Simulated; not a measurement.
System: CsCl-type CsCl, space group Pm-3m, 2 atoms in the cell, relaxed with r2SCAN; unstrained, cubic a = 4.137 Å. The cell is strained along y with the other two lengths held; symmetry fixes the atoms. Points keep the names of the unstrained cell; those that the strain makes unlike carry their directions on the cubic axes x, y, z. Computed with an electronic-structure code: PBE, built-in PAW set, no spin polarisation, no spin-orbit coupling, 6×6×6 k mesh, 420 eV cutoff, Fermi-Dirac smearing of 0.02 eV.

At 0 % the lowest conduction levels at the points plotted lie 5.23 eV (Γ), 5.95 eV (M [101]), 5.95 eV (M [110]/[011]), 6.42 eV (X [100]/[001]) and 6.42 eV (X [010]) above the valence top at Γ.

How does each level move from −5.46 % to 0 %?

Answer. Γ goes from 5.15 through a maximum of 5.25 eV near −3.27 % to 5.23 eV, M [101] rises by 0.17 eV, M [110]/[011] rises by 0.18 eV, X [100]/[001] rises by 0.20 eV and X [010] falls by 0.03 eV. Unstrained, the X points are equivalent. At −5.46 % the lowest conduction level is 6.22 eV at X [100]/[001] and 6.45 eV at X [010] above the valence top, a splitting of 0.23 eV, or 42 meV for each 1 % of strain on average. The lowest is the one at Γ, over the whole range, so among these points the gap stays direct.

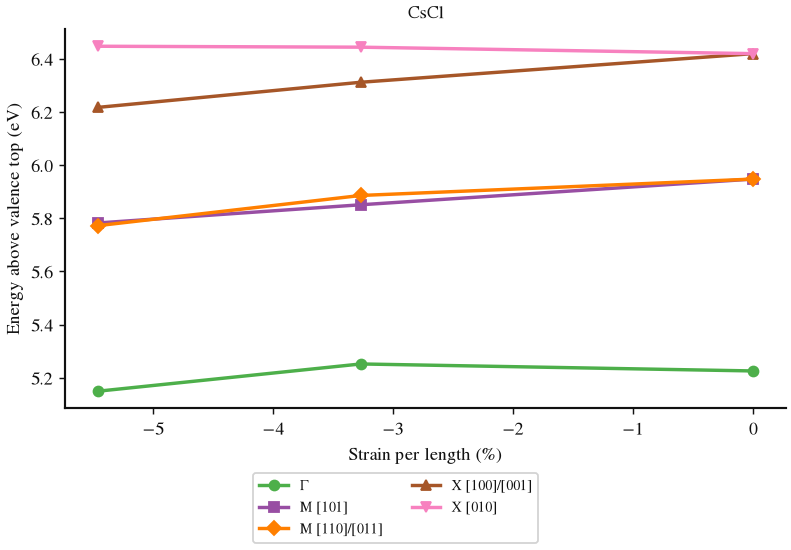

Lowest conduction level at each named k point, counted from the valence-band top at Γ.

| strain | Γ (eV) | M [101] (eV) | M [110]/[011] (eV) | X [100]/[001] (eV) | X [010] (eV) |
| --- | --- | --- | --- | --- | --- |
| −5.46 % | 5.15 | 5.78 | 5.77 | 6.22 | 6.45 |
| −3.27 % | 5.25 | 5.85 | 5.89 | 6.31 | 6.44 |
| 0 % | 5.23 | 5.95 | 5.95 | 6.42 | 6.42 |

The strain splits the threefold valence top at Γ, and levels count from its highest part. Spin-orbit coupling is left out, which matters for Cs. LDA, GGA and most meta-GGA functionals understate gaps. The usual form of CsCl is CsCl-type.

Run times: 3 timed runs behind this (PBE single point; inputs of 2 atoms) took 0.54 to 2.4 s of wall time each, on 4 threads of various AMD EPYC and Arm Neoverse processors. Launch command: `dft run input.yaml --threads 4 --pin off --max-ram 5529MiB --backend cpu --events-out ev --progress --plain --runs-dir out`. The hosts were shared, and the program was a development build.
